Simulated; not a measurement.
**Single-point calculation of SrTaNO₂**

SrTaNO₂ (10 atoms in the cell), computed with DFT, PBEsol, plane waves, PAW, spin-polarised.

The structure derives from a Materials Project entry. Some settings of this run were made unusual or wrong on purpose. Figures and captions count atoms from 1; the log counts them from 0 in places.

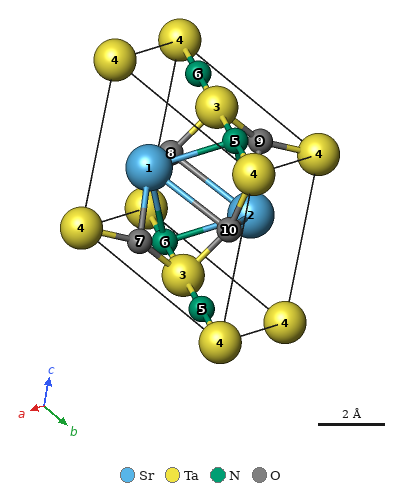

**Figure 1.** The structure as given in the input (ball-and-stick view of the cell of the calculation, seen slightly off an axis; atoms are numbered from 1 in the order of the input).

Input:
```yaml
crystal:
  lattice:
    - [-2.7927659478, 2.7927659478, 4.0963486033]
    - [2.7927659478, -2.7927659478, 4.0963486033]
    - [2.7927659478, 2.7927659478, -4.0963486033]
  atoms:
    - { symbol: Sr, position: [0.75, 0.25, 0.5] }
    - { symbol: Sr, position: [0.25, 0.75, 0.5] }
    - { symbol: Ta, position: [0.5, 0.5, 0.0] }
    - { symbol: Ta, position: [0.0, 0.0, 0.0] }
    - { symbol: "N", position: [0.75, 0.75, 0.0] }
    - { symbol: "N", position: [0.25, 0.25, 0.0] }
    - { symbol: O, position: [0.8018952534, 0.3018952534, 0.1037905069] }
    - { symbol: O, position: [0.3018952534, 0.1981047466, 0.5] }
    - { symbol: O, position: [0.1981047466, 0.6981047466, 0.8962094931] }
    - { symbol: O, position: [0.6981047466, 0.8018952534, 0.5] }
basis:
  ecutwfc: 420
kpoints:
  mp_grid: { grid: [8, 8, 8] }
hamiltonian:
  xc: pbesol
scf:
  occupations: { method: gaussian, width: 0.02 }
  max_iter: 80
output:
  forces: true
  eigenvalues: true
  stress: true
magnetization:
  spin_polarized: true
  initial_magnetization: 15
```

Command:
```bash
dft run input.yaml --threads 2 --pin off --max-ram 5120MiB --backend cpu --events-out ev --progress --plain --runs-dir out
```

Output:
```
Engine: dft, aarch64-unknown-linux-gnu
Pseudopotentials: kind: paw
Pseudopotential: Sr, paw, valence charge 10, recommended cutoff 420 eV (normal), Sr.paw
Pseudopotential: Ta, paw, valence charge 13, recommended cutoff 420 eV (normal), Ta.paw
Pseudopotential: N, paw, valence charge 5, recommended cutoff 420 eV (normal), N.paw
Pseudopotential: O, paw, valence charge 6, recommended cutoff 420 eV (normal), O.paw
Functional definition: PBEsol
  exchange = pbesol_x
  correlation = pbesol_c
Crystal: 10 atoms, lattice volume = 127.799 Å³
Basis set: ecut = 420 eV, 2509 PW (Γ), exchange–correlation on 80×80×80 points (8 copies of the dense FFT grid, shifted against one another)
Bands: 58, of which v1, the nominal top of the filled ones, is band 40 counted from 1 (39 counted from 0)
Symmetry: 16 space group operations
Space group: I4/mcm (ITA 140), of the structure as read, at distance tolerance 5.0e-5 Å
Magnetic group: BNS 140.541 (UNI 1201), of the structure as read, at distance tolerance 5.0e-5 Å
k-points: 59 of 512
Non-local potential: Sr, projectors of the file, l = 0: 3, l = 1: 2, l = 2: 2
Non-local potential: Ta, projectors of the file, l = 0: 3, l = 1: 2, l = 2: 2, l = 3: 1
Non-local potential: N, projectors of the file, l = 0: 2, l = 1: 2, l = 2: 1
Non-local potential: O, projectors of the file, l = 0: 2, l = 1: 2, l = 2: 1
PAW form: soft (Blöchl's): semilocal exchange-correlation on the pseudo side does not see the compensation charge
PAW frozen core: Sr, regenerated for the run's functional, and the local potential with it (the file was generated under x = pbe(κ = 0.804, μ = 0.2195149727645171), c = pbe(β = 0.06672455060314922))
PAW frozen core: Ta, regenerated for the run's functional, and the local potential with it (the file was generated under x = pbe(κ = 0.804, μ = 0.2195149727645171), c = pbe(β = 0.06672455060314922))
PAW frozen core: N, regenerated for the run's functional, and the local potential with it (the file was generated under x = pbe(κ = 0.804, μ = 0.2195149727645171), c = pbe(β = 0.06672455060314922))
PAW frozen core: O, regenerated for the run's functional, and the local potential with it (the file was generated under x = pbe(κ = 0.804, μ = 0.2195149727645171), c = pbe(β = 0.06672455060314922))
PAW one-centre angular grid: Sr, 110 points (default); XC on 64 Gauss nodes
PAW one-centre angular grid: Ta, 590 points (default); XC on 64 Gauss nodes
PAW one-centre angular grid: N, 110 points (default); XC on 64 Gauss nodes
PAW one-centre angular grid: O, 110 points (default); XC on 64 Gauss nodes
Initial density: superposition of atomic densities (chi_scale 0.1, normalization cell, long waves kept (reshape's long-wave potential 0.00 eV rms))
Starting moments: Σ|m| = 15 μB on 10 of 10 sites
Initial wavefunctions: pseudopotential atomic-orbital guess
Functional: x = pbesol(κ = 0.804, μ = 0.12345679012345678), c = pbesol(β = 0.046)
SCF iter   1: F=—  HF=-29573.490817 eV  |F-HF|=—  |Δ(HF+E_count)|=         —  Δρ=7.63e-2 (↑7.63e-2 ↓7.28e-2)  dr2=2.97e1  dr2_m=1.31e0  M=15.000 μB ∫|m|=15.000 μB  β_m=0.30  ethr=3.10e-3  ⟨swp⟩=9.5  Hψ=35540  notcnv=0
Mixer restart at iter 1: flushing history
preconditioner: auto → Kerker (q_TF=auto, 2.523 Å⁻¹)  [metal: Δε(μ)=0.003 eV  Ē_g=13.162 eV  σ=0.020 eV  W_gap=0.08  n_scr=26 (ndim 8)  ℏωp=25.4 eV  f_vac=0.000  D(μ)=6.39/eV (n_scr^D=58)]
spin=Collinear: Kerker preconditioning applied to the charge; magnetization (m = ρ↑ − ρ↓) channel mixes plain (no charge-response kernel on spin).
SCF iter   2: F=—  HF=-29600.158643 eV  |F-HF|=—  |Δ(HF+E_count)|=         —  Δρ=1.06e-1 (↑1.01e-1 ↓1.06e-1)  dr2=5.57e0  dr2_m=1.18e1  M=0.050 μB ∫|m|=0.727 μB  β_m=0.30  ethr=3.10e-3  ⟨swp⟩=3.0  Hψ=14081  notcnv=0  defer=715
Mixer restart at iter 2: flushing history
preconditioner: auto → Resta (q_TF=auto, 2.523 Å⁻¹)  ε∞=4.3  [insulator: Δε(μ)=0.021 eV  Ē_g=14.079 eV  σ=0.020 eV  W_gap=0.53  n_scr=26 (ndim 8)  ℏωp=25.4 eV  f_vac=0.000  D(μ)=0.53/eV (n_scr^D=0)  ε∞_Penn≈4.3]
spin=Collinear: Resta preconditioning applied to the charge; magnetization (m = ρ↑ − ρ↓) channel mixes plain (no charge-response kernel on spin).
SCF iter   3: F=—  HF=-29604.314360 eV  |F-HF|=—  |Δ(HF+E_count)|=    4.16e0  Δρ=7.92e-2 (↑6.77e-2 ↓7.92e-2)  dr2=2.98e0  dr2_m=5.92e0  M=0.011 μB ∫|m|=0.544 μB  β_m=0.65  ethr=3.10e-3  ⟨swp⟩=2.5  Hψ=10140  notcnv=0  defer=906
SCF iter   4: F=—  HF=-29612.113776 eV  |F-HF|=—  |Δ(HF+E_count)|=    7.80e0  Δρ=1.17e-2 (↑1.17e-2 ↓7.28e-3)  dr2=1.90e-1  dr2_m=1.67e-2  M=0.000 μB ∫|m|=0.131 μB  β_m=0.66  ethr=3.10e-3  ⟨swp⟩=3.2  Hψ=13522  notcnv=0  defer=941
SCF iter   5: F=—  HF=-29612.088442 eV  |F-HF|=—  |Δ(HF+E_count)|=   2.53e-2  Δρ=3.85e-3 (↑3.85e-3 ↓2.98e-3)  dr2=3.14e-2  dr2_m=1.61e-3  M=0.000 μB ∫|m|=0.056 μB  β_m=0.83  ethr=2.37e-4  ⟨swp⟩=2.4  Hψ=9993  notcnv=0  defer=1013
SCF iter   6: F=—  HF=-29612.108871 eV  |F-HF|=—  |Δ(HF+E_count)|=   2.04e-2  Δρ=5.81e-4 (↑5.81e-4 ↓4.98e-4)  dr2=1.34e-3  dr2_m=3.38e-5  M=0.000 μB ∫|m|=0.009 μB  β_m=0.91  ethr=3.92e-5  ⟨swp⟩=2.8  Hψ=10838  notcnv=0  defer=1013
SCF iter   7: F=—  HF=-29612.109525 eV  |F-HF|=—  |Δ(HF+E_count)|=   6.53e-4  Δρ=1.61e-4 (↑1.61e-4 ↓1.25e-4)  dr2=8.28e-5  dr2_m=5.09e-6  M=0.000 μB ∫|m|=0.003 μB  β_m=0.96  ethr=1.67e-6  ⟨swp⟩=2.1  Hψ=10390  notcnv=0  defer=1013
SCF iter   8: F=—  HF=-29612.109545 eV  |F-HF|=—  |Δ(HF+E_count)|=   2.05e-5  Δρ=6.60e-5 (↑4.95e-5 ↓6.60e-5)  dr2=2.10e-5  dr2_m=1.29e-7  M=0.000 μB ∫|m|=0.000 μB  β_m=0.91  ethr=1.03e-7  ⟨swp⟩=2.0  Hψ=9614  notcnv=0  defer=1013
SCF iter   9: F=—  HF=-29612.109554 eV  |F-HF|=—  |Δ(HF+E_count)|=   8.41e-6  Δρ=1.74e-5 (↑1.74e-5 ↓1.56e-5)  dr2=1.33e-6  dr2_m=1.61e-8  M=0.000 μB ∫|m|=0.000 μB  β_m=0.96  ethr=2.62e-8  ⟨swp⟩=2.0  Hψ=9204  notcnv=0  defer=1013
SCF iter  10: F=—  HF=-29612.109554 eV  |F-HF|=—  |Δ(HF+E_count)|=   2.49e-7  Δρ=3.46e-6 (↑3.46e-6 ↓3.27e-6)  dr2=7.28e-8  dr2_m=6.67e-10  M=0.000 μB ∫|m|=0.000 μB  β_m=0.98  ethr=1.66e-9  ⟨swp⟩=2.0  Hψ=9219  notcnv=0  defer=1013
SCF iter  11: F=-29612.109554 eV  HF=-29612.109554 eV  |F-HF|=5.16e-9  |Δ(HF+E_count)|=   2.24e-8  Δρ=1.35e-6 (↑1.35e-6 ↓1.17e-6)  dr2=7.12e-9  dr2_m=2.53e-11  M=0.000 μB ∫|m|=0.000 μB  ethr=9.10e-11  ⟨swp⟩=10.4  Hψ=35172  notcnv=0
SCF 1 converged in 11 iterations: F = -29612.109554 eV  dr2 = 7.12e-9
  greatest PAW one-centre occupation: 1.000 electrons in one spin orbital (limit 2), on the Ta atom at site 3 (counted from 0), in its partial waves of l = 0
```

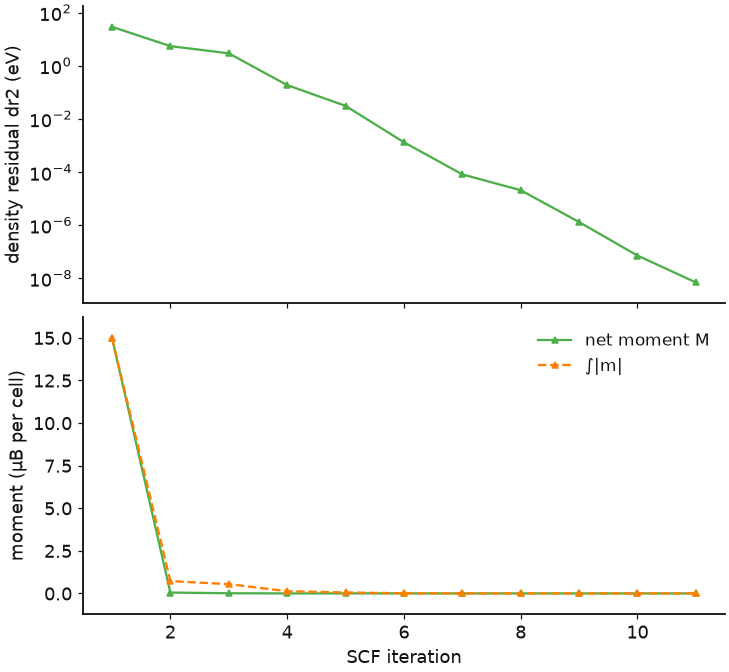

**Figure 2.** Convergence of the self-consistent field: density residual dr2 and magnetic moment against the SCF iteration. The residual falls at every step. The net moment goes from 15.0 to 0.0 μB per cell, and ∫|m| falls to zero.

```
WARN: the starting moments were not kept: the SCF closed with an absolute magnetisation of 7.2e-6 μB, where they sum to 15 μB in size (10 sites). That is at most 0.1 of that sum. Measured as dr2_m measures the in/out step, that magnetisation stands 5.1e-12 eV from none, at or under the dr2_threshold of 1.0e-7 eV: it is no larger than a step whose dr2_m would equal this threshold. The system may hold no moment; this SCF shows only that its start led to no more than that. To try another start: raise the starting moments (crystal.atoms[].spin, magnetization.per_species, magnetization.initial_magnetization, or on a non-collinear deck that types none of these the spinor_matrix: blocks that start its atoms; where the total moment is fixed, keep their sum and leave initial_magnetization as it is; typed ones take the place of any that the run laid by itself, positive ones on a crystal's lanthanoids without a Hubbard term where scf.initial_density.shell_occupations: [] is typed) or, if the notice of its spin-set hold's release reads "site moments contracting" or "site moments show no strong build", lengthen the hold (scf.mixing.spin_hold: { on: { confirm: 4 } }). Each may lead to a state that holds a moment. A second SCF, from the converged charge density, with the starting moments and any scf.initial_density.shell_occupations laid on it anew, would have followed, and was not run: the deck does not ask for one (magnetization.retry_lost_moments is false, the default). To let it run, set magnetization.retry_lost_moments: true and run the deck again, where that key's refused combinations let it; where memory then withholds it, that run's warning says so.
SCF converged after 11 iterations
Magnetization: 0.0000 μB (40.0000 up, 40.0000 down)
Absolute magnetization: 0.0000 μB (∫|ρ↑−ρ↓|, with the PAW one-centre terms)
Spin contamination: 0.0000 ħ² per cell (⟨S²⟩ above its minimum at these occupations)
Per-site moments (μB) at R_I (Å): [(3.131461499140878e-8, 1.0632416693565097), (3.131461496648526e-8, 1.0632416693565092), (4.015701215644054e-7, 0.8319636678835249), (4.0157012158102043e-7, 0.8319636678835247), (-2.4879509331451603e-7, 0.8448718994306248), (-2.487950932650539e-7, 0.844871899430625), (-6.676102113920519e-7, 0.8319636678835247), (-6.676102113236331e-7, 0.8319636678835249), (-6.67610211359703e-7, 0.8319636678835247), (-6.676102113931069e-7, 0.8319636678835249)]
Free energy (F): -29612.109554 eV
Harris-Foulkes:  -29612.109554 eV  (|F-HF|=5.16e-9)
Internal energy: -29612.109554 eV  (E = F + TS)
E sigma→0 (E₀):  -29612.109554 eV
Fermi energy:    12.507699 eV
--- Per-component energies (eV) ---
  E_band       = -378.960270
  E_kinetic    = 2183.450349
  E_local      = -4167.557941  (includes V_loc(G=0)·N_el)
  E_nonlocal   = 724.543677
  E_hartree    = 1317.968007
  E_xc         = -1190.922957
  E_vxc        = -1260.879527  (∫ρ·V_xc dr)
  E_paw        = -22688.170038  (= ΣΔE_a)
  E_vpaw       = -494.461909  (= ΣTr[D̂ρ^β])
  E_aug_tail   = 0.010271  (compensation charges beyond the density's cutoff)
  E_ewald      = -5792.324261
  E_core_change = 0.893337  (= ΣΔE_core)
  E_smearing   = -0.000000  (= −TS)
  E_closure    = 0.000000  (closes the sum)
  Σ components = -29612.109554   (vs F -29612.109554, Δ=0.00e0)
--- Forces (eV/Å), atoms counted from 1 ---
  atom   1  Sr     0.00000000    -0.00000000     0.00000000
  atom   2  Sr    -0.00000000    -0.00000000     0.00000000
  atom   3  Ta     0.00000000     0.00000000     0.00000000
  atom   4  Ta     0.00000000    -0.00000000     0.00000000
  atom   5  N      0.00000000     0.00000000     0.00000000
  atom   6  N      0.00000000     0.00000000     0.00000000
  atom   7  O      0.00014395     0.00014395     0.00000000
  atom   8  O     -0.00014395     0.00014395     0.00000000
  atom   9  O     -0.00014395    -0.00014395     0.00000000
  atom  10  O      0.00014395    -0.00014395    -0.00000000
  max |Σ_I F_I| component: 3.04e-17 eV/Å
--- Stress (GPa, compression-positive) ---
       -0.005248      -0.000000      -0.000000
       -0.000000      -0.005248       0.000000
        0.000000       0.000000      -0.003534
  P = ⅓ Tr σ = -0.0047 GPa (-0.047 kbar)
--- Band table (eV; the first three rows and the last of 118) ---
  k-point 0 ↑: bands = ["-56.3026", "-56.3012", "-23.0810", "-23.0810", "-22.9873", "-22.9873", "-22.6583", "-22.6306", "-21.4720", "-21.4190", "-7.0877", "-6.7851", "-5.7372", "-5.7372", "-3.8014", "-3.8014", "-3.6590", "-3.5160", "-3.4161", "-3.4161", "-1.0556", "0.3533", "5.0561", "5.1905", "6.0812", "7.0060", "7.0060", "7.2924", "7.9172", "7.9172", "8.3022", "8.8317", "9.2088", "9.3998", "9.3998", "11.2934", "11.2934", "11.6457", "11.6457", "12.0956", "12.9198", "13.0774", "13.0774", "15.5944", "16.1288", "16.3902", "17.2518", "17.2518", "17.4150", "17.4150", "17.4676", "18.2729", "18.4965", "18.6163", "19.5293", "19.9495", "19.9806", "19.9806"]
  k-point 1 ↑: bands = ["-56.3025", "-56.3013", "-23.0818", "-23.0665", "-23.0038", "-22.9867", "-22.6590", "-22.6299", "-21.4672", "-21.4215", "-7.0289", "-6.7186", "-5.9097", "-5.7858", "-3.8273", "-3.7517", "-3.6538", "-3.4724", "-3.4503", "-3.4188", "-0.9622", "0.4188", "5.0968", "5.5637", "6.1935", "6.8810", "7.1238", "7.2808", "7.4520", "7.9126", "8.2264", "8.6472", "9.0104", "9.1594", "9.2751", "11.1062", "11.3462", "11.3495", "11.5225", "12.0276", "13.0351", "13.3450", "13.4279", "15.6946", "16.3303", "16.8408", "17.2614", "17.2749", "17.3367", "17.3825", "17.8052", "18.5047", "18.7287", "18.8119", "19.7813", "19.8538", "19.8639", "20.1866"]
  k-point 2 ↑: bands = ["-56.3023", "-56.3015", "-23.0838", "-23.0429", "-23.0313", "-22.9853", "-22.6608", "-22.6284", "-21.4558", "-21.4275", "-6.9750", "-6.4713", "-6.2981", "-5.8735", "-3.8873", "-3.6430", "-3.6266", "-3.5904", "-3.4199", "-3.3008", "-0.7529", "0.5763", "5.0548", "6.3317", "6.5764", "6.6138", "6.6449", "7.2579", "7.4755", "7.8978", "8.0265", "8.3232", "8.3845", "8.7188", "9.1252", "10.5428", "10.7914", "11.2942", "11.4012", "11.9354", "12.9994", "14.1847", "14.2193", "15.4838", "16.9731", "17.0044", "17.1546", "17.3830", "17.6946", "18.1450", "18.4656", "18.9270", "18.9470", "19.5027", "19.7026", "19.9413", "20.1396", "20.3509"]
  k-point 58 ↓: bands = ["-56.3024", "-56.3013", "-23.0842", "-23.0842", "-22.9847", "-22.9847", "-22.6783", "-22.6219", "-21.4400", "-21.4344", "-7.4945", "-6.5315", "-5.9343", "-5.9343", "-3.5628", "-3.5016", "-3.5016", "-3.3525", "-3.3525", "-3.0900", "-1.0673", "0.1967", "5.1019", "5.1945", "5.2918", "7.1979", "7.1979", "7.2211", "7.6834", "7.6834", "8.0860", "8.5556", "9.3824", "9.3824", "9.5537", "9.6280", "9.6280", "11.1546", "11.1546", "11.5272", "13.1023", "15.3313", "15.3313", "15.5639", "16.8459", "16.8459", "17.0861", "18.0286", "18.1085", "18.2098", "18.6438", "19.0695", "19.3527", "19.3527", "19.5487", "19.9113", "20.4165", "20.4165"]
```

What the run reported:

- outcome: converged
- space group (tolerance 0.01 Å): I4/mcm (140)
- electrons treated: 80
- free energy: −29612.1096 eV
- Fermi energy: 12.508 eV
- gap on the k-point mesh: 0.82 eV
- net moment of the cell: 0.00 μB
- integrated absolute moment: 0.00 μB
- pressure: 0.00 GPa
- largest force (length of the vector): under 0.001 eV/Å
- hardware: 2 threads of Arm Neoverse V2, 24 GiB of memory available, shared host
- wall time: 33 s (CPU time 65 s)
- peak memory: 0.84 GiB

Notes:

A setting was made wrong on purpose: a spin that needn't suit the system (`magnetization`). It hardly changed the energy here: the run converged to that of the sound run within 1 meV per atom. The program warns: starting moments were lost or changed.
